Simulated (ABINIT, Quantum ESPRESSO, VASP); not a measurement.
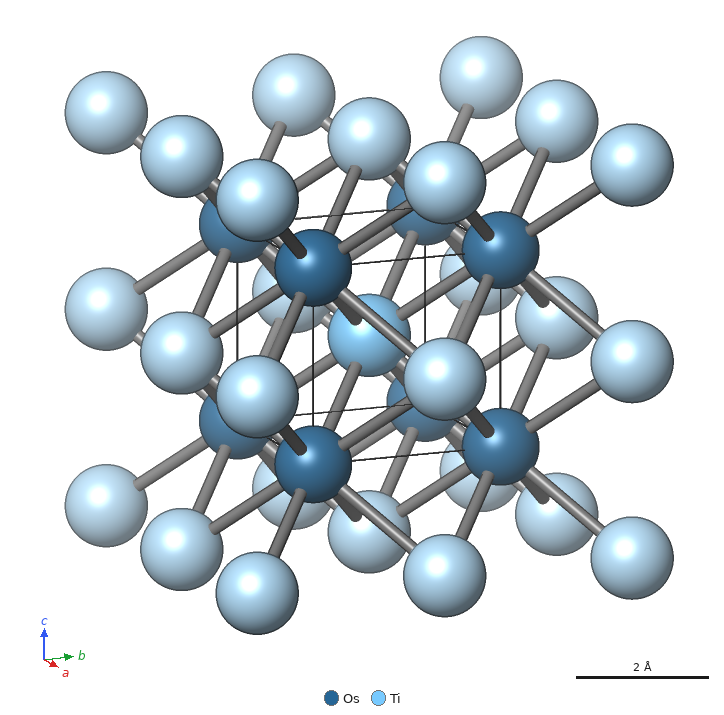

TiOs, caesium chloride (CsCl, B2) type, space group Pm-3m (No. 221), a = 3.080 Å, b = 3.080 Å, c = 3.080 Å, α = 90.00°, β = 90.00°, γ = 90.00° (14.61 Å³/atom). Crystal structure, ball-and-stick style, seen slightly off an axis. The parallelepiped is the conventional unit cell. Neighbours across the faces are drawn wherever a bond reaches them, in fainter colours. The cell is a structure as deposited in the Crystallography Open Database.

The cell was scaled uniformly, at fixed shape and fractional positions, in three programs or potential sets. Alike in all runs: functional PBE; k mesh 9 × 9 × 9 on the run's cell of 2 atoms; occupations fermi-dirac, width 0.05 eV; no spin polarisation; no spin-orbit coupling.

Energies from ABINIT (JTH PAW PBE v2.0):

```tsv
volume (Å³/atom)	E − E(lowest point) (meV/atom)
13.733	69.83
14.025	35.82
14.317	13.63
14.609	2.04
14.901	0.00
15.193	6.53
15.486	20.81
```

Fit a third-order Birch-Murnaghan equation of state to these points.

V0 = 14.82 Å³/atom (a0 = 3.095 Å), B0 = 246 GPa and B0′ = 4.4. V0 lies 1.4 % above the volume of the cell as given.

The same fit in all programs:

| program | V0 (Å³/atom) | a0 (Å) | B0 (GPa) | B0′ |
| --- | --- | --- | --- | --- |
| ABINIT (JTH PAW PBE v2.0) | 14.82 | 3.095 | 246 | 4.4 |
| Quantum ESPRESSO (SSSP 1.3 efficiency) | 14.82 | 3.094 | 244 | 4.3 |
| VASP (PBE potentials, release 64 Os, Ti_sv) | ? | ? | ? | ? |

Estimate the row of VASP (PBE potentials, release 64 Os, Ti_sv).

V0 = 14.82 Å³/atom, a0 = 3.094 Å, B0 = 246 GPa and B0′ = 4.3. The other rows span 14.82 to 14.82 Å³/atom and 244 to 246 GPa.

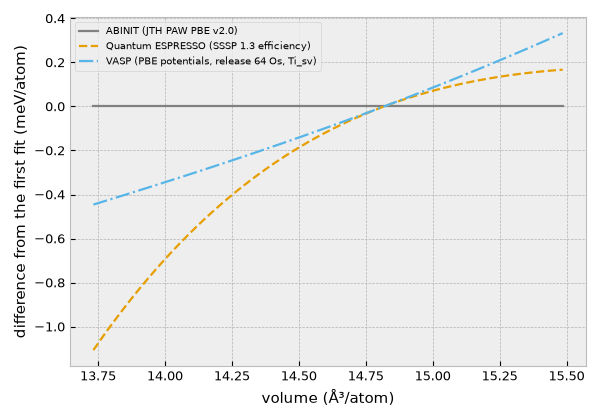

Each fitted curve, counted from its own minimum, less that of ABINIT (JTH PAW PBE v2.0). With one functional throughout, the spread comes from potentials, basis sets and numerical settings; B0′ is uncertain by a few tenths over so narrow a range.

Wall time of the runs with 2 atoms in the input: PBE equation of state in Quantum ESPRESSO, 3.3 min on one thread of Arm Neoverse V2. The hosts were shared with other jobs. The version of Quantum ESPRESSO was 7.5.
